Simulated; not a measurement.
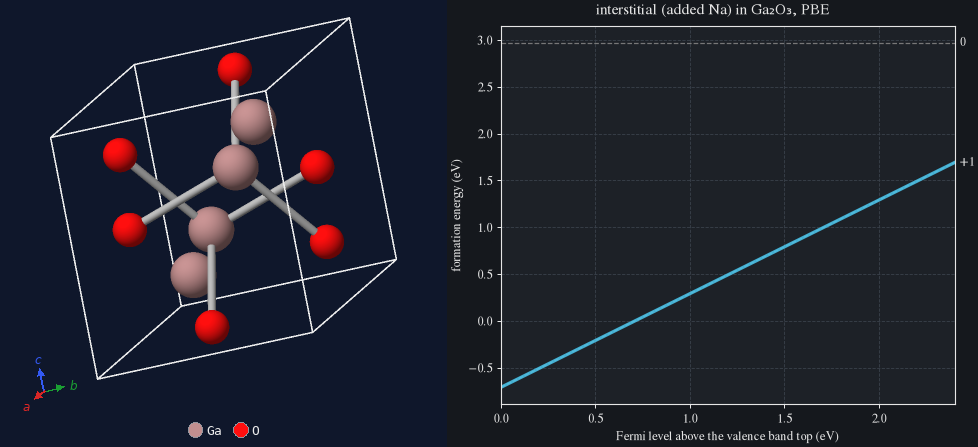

Method: charge states of a point defect in a periodic supercell, each relaxed, energies over the elements' standard states with the Fermi level at the host's valence band top, point-charge and potential alignment terms added, no band filling term, levels over that top; plane waves with PAW datasets; energies extrapolated to zero smearing. Level: PBE, allowed.

```json
{"setting": "host atoms in supercell", "value": "40"}
{"setting": "wave cutoff", "value": "420 eV"}
{"setting": "k mesh", "value": "2×2×2"}
{"setting": "occupations", "value": "Gaussian"}
{"setting": "smearing width", "value": "0.01 eV"}
{"setting": "k shift", "value": "(0.5, 0.5, 0.5) (mesh steps)"}
{"setting": "start displacement", "value": "0 Å"}
{"setting": "defect kind", "value": "interstitial"}
{"setting": "added element", "value": "Na"}
{"setting": "defect place", "value": "(0, 0, 0) (fraction of the host cell vector)"}
{"setting": "host gap", "value": "2.401 eV"}
{"setting": "static dielectric xx yy zz", "value": "(14.01, 14.01, 21.09)"}
```

Cell as given: a = 5.399 Å, b = 5.399 Å, c = 5.399 Å, α = 55.86°, β = 55.86°, γ = 55.86°; 10 atoms.

**Figure.** Formation energy of each charge state against the Fermi level for interstitial (added Na) in Ga₂O₃. The thick line follows the lowest charge state; the axis spans the host's computed gap. The cell is drawn beside the plot.

Of the charges run, +1 is the lowest at every Fermi level in the gap, so no transition level between them lies inside it. Of the charges run, the lowest is +1 at the valence band top, +1 at mid-gap and +1 at the conduction band bottom, 2.40 eV higher. With the Fermi level at mid-gap the formation energy is 0.5 eV against the elements' standard states.

Caveats: charged cell in a neutralising background; coarse k mesh; fractional moment from partly filled bands; narrow smearing for a metal; potential alignment in doubt; small supercell; symmetry that the supercell leaves at the site kept.

Wall-clock times: PBE single point (40 atoms), 3.1 s; PBE relaxation (2 runs, 41 atoms), 16 to 77 s each. They ran on 4 threads of Arm Neoverse V2. Launch command: `dft run input.yaml --threads 4 --pin off --max-ram 10240MiB --backend cpu --events-out ev --progress --plain --runs-dir out`. The times give a sense of scale, and aren't a controlled comparison. The machines were shared, so the times are rough. The program was a development build.
